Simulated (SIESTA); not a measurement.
# Energy of Cu along an even scaling of the cell

System: Cu (P6₃/mmc, 4 atoms in the cell).
Method: Kohn-Sham DFT of a periodic cell, LDA, PseudoDojo 0.4 standard, converted to PSML, no spin polarisation (SIESTA 5.4.2).

The 7 runs differ only in the geometry, by an even scaling of the cell at fixed fractional positions. The structure derives from a Materials Project entry.

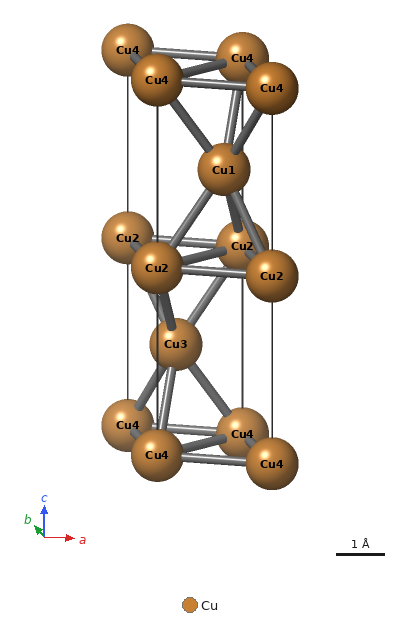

Figure 1. The structure of run 4 (ball-and-stick view of the cell of the calculation, seen slightly off an axis; atoms are numbered from 1 in the order of the input). An atom can appear more than once, as a periodic image.

**Input of run 4**
```
SystemName                      Cu
SystemLabel                     Cu
NumberOfSpecies                 1
NumberOfAtoms                   4
%block ChemicalSpeciesLabel
  1  29 Cu
%endblock ChemicalSpeciesLabel

LatticeConstant                 1.0 Ang
%block LatticeVectors
     2.5307640267     0.0000000000     0.0000000000
    -1.2653820134     2.1917059381     0.0000000000
     0.0000000000     0.0000000000     8.2618150800
%endblock LatticeVectors
AtomicCoordinatesFormat         Fractional
%block AtomicCoordinatesAndAtomicSpecies
     0.6666666667     0.3333333333     0.7500000000  1  Cu
     0.0000000000     0.0000000000     0.5000000000  1  Cu
     0.3333333333     0.6666666667     0.2500000000  1  Cu
     0.0000000000     0.0000000000     0.0000000000  1  Cu
%endblock AtomicCoordinatesAndAtomicSpecies

%block kgrid.MonkhorstPack
   12   0   0  0.0
    0  12   0  0.0
    0   0   4  0.0
%endblock kgrid.MonkhorstPack
XC.Functional                   LDA
XC.Authors                      PW92
PAO.BasisSize                   DZP
PAO.EnergyShift                 0.003 Ry
Mesh.Cutoff                     800 Ry
OccupationFunction              FD
ElectronicTemperature           0.05 eV
MaxSCFIterations                120
SCF.MustConverge                false
SCF.Mixer.Method                Pulay
SCF.Mixer.Weight                0.25
SCF.Mixer.History               8
SCF.DM.Tolerance                5.0e-05
SCF.H.Tolerance                 1.0e-03 eV
WriteForces                     true
Charge.Mulliken                 end
BandLinesScale                  ReciprocalLatticeVectors
%block BandLines
    1    0.000000   0.000000   0.000000  \Gamma
   13    0.500000   0.000000   0.000000  M
    7    0.333333   0.333333   0.000000  K
   15    0.000000   0.000000   0.000000  \Gamma
    3    0.000000   0.000000   0.500000  A
   13    0.500000   0.000000   0.500000  L
    7    0.333333   0.333333   0.500000  H
   15    0.000000   0.000000   0.500000  A
    1    0.500000   0.000000   0.500000  L
    3    0.500000   0.000000   0.000000  M
    1    0.333333   0.333333   0.000000  K
    3    0.333333   0.333333   0.500000  H
%endblock BandLines
%block PAO.Basis
  Cu 5
  n=3 0 2
    2.379 0.000
  n=4 0 2
    7.181 0.000
  n=3 1 2
    2.662 0.000
  n=4 1 1
    7.181
  n=3 2 2
    4.908 0.000
%endblock PAO.Basis
```

Command:
```bash
siesta < Cu.fdf > Cu.out 2>&1
```

Lattice vectors (Å) and fractional positions of run 4:
```
   2.530764    0.000000    0.000000
  -1.265382    2.191706    0.000000
   0.000000    0.000000    8.261815
Cu  0.666667  0.333333  0.750000
Cu  0.000000  0.000000  0.500000
Cu  0.333333  0.666667  0.250000
Cu  0.000000  0.000000  0.000000
```

Run 2 has the same physical settings and fractional positions; its lattice vectors (Å) are:
```
   2.496560    0.000000    0.000000
  -1.248280    2.162085    0.000000
   0.000000    0.000000    8.150155
```

**Results, with one run withheld**

```tsv
run	volume per atom (Å³)	free energy per atom, from the lowest run given (meV)	pressure (GPa)
1	10.769	0.00	1.91
2	10.998	?	?
3	11.227	5.98	−5.82
4	11.456	16.64	−9.03
5	11.686	31.57	−11.72
6	11.915	50.06	−14.12
7	12.144	71.86	−16.35
```

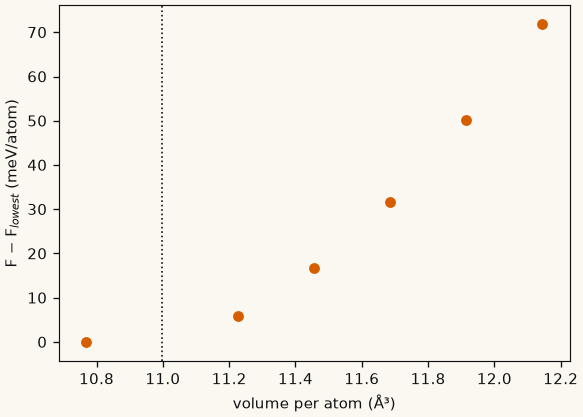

Figure 2. Free energy per atom of the runs given; the dotted line marks run 2.

Estimate the energy of run 2 from the others.

A cubic polynomial in V^(−2/3) (the Birch–Murnaghan form), fitted to the 6 runs given, misses them by at most 0.04 meV per atom. With x = V^(−2/3) − 0.19607 Å⁻², it reads F = 20.26 − 5371.4 x + 3.3532e+05 x² + 1.2717e+06 x³ (meV per atom). At run 2 it gives 0.22 meV per atom, and the run itself gives 0.22. The slope of the fit gives a pressure −dF/dV of −2.19 GPa there, and the run prints −2.14 GPa. The fit has its minimum at 10.874 Å³ per atom, where V d²F/dV² gives 198 GPa. Cell shape and fractional positions are held, so this is the stiffness under even scaling; the relaxed bulk modulus wasn't computed.

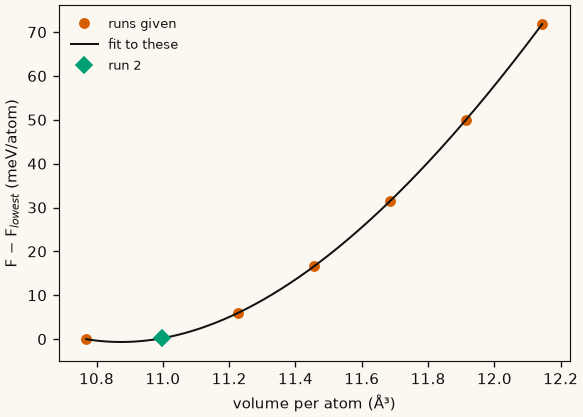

Figure 3. The fit and the withheld run.

**Some lines of the output (run 2)**
```
[...]
outcell: Cell volume (Ang**3)        :     43.9927
stepf: Fermi-Dirac step function
siesta: Etot    =    -20594.334096
siesta: FreeEng =    -20594.356443
        iscf     Eharris(eV)        E_KS(eV)     FreeEng(eV)     dDmax    Ef(eV) dHmax(eV)
siesta: E_KS(eV) =           -20620.4958
siesta: E_KS - E_eggbox =    -20620.4958
siesta: Etot    =    -20620.495805
siesta: FreeEng =    -20620.508638
siesta:         Fermi =      -2.610377
siesta: Cell volume =         43.992702 Ang**3
    Orbital volume contribution        =           3.187073 eV
```

Notes: Points of doubt noted for this run: mulliken charges of long orbitals. With a small basis of atomic orbitals these values can differ much from converged plane-wave results.

Wall time of the runs with 4 atoms in the input: LDA band structure, 80 s; LDA single point (6 runs), 79 to 91 s each. They ran on one thread of Intel Xeon Platinum 8488C (Sapphire Rapids). This isn't a like-for-like benchmark. The hosts were shared with other jobs.
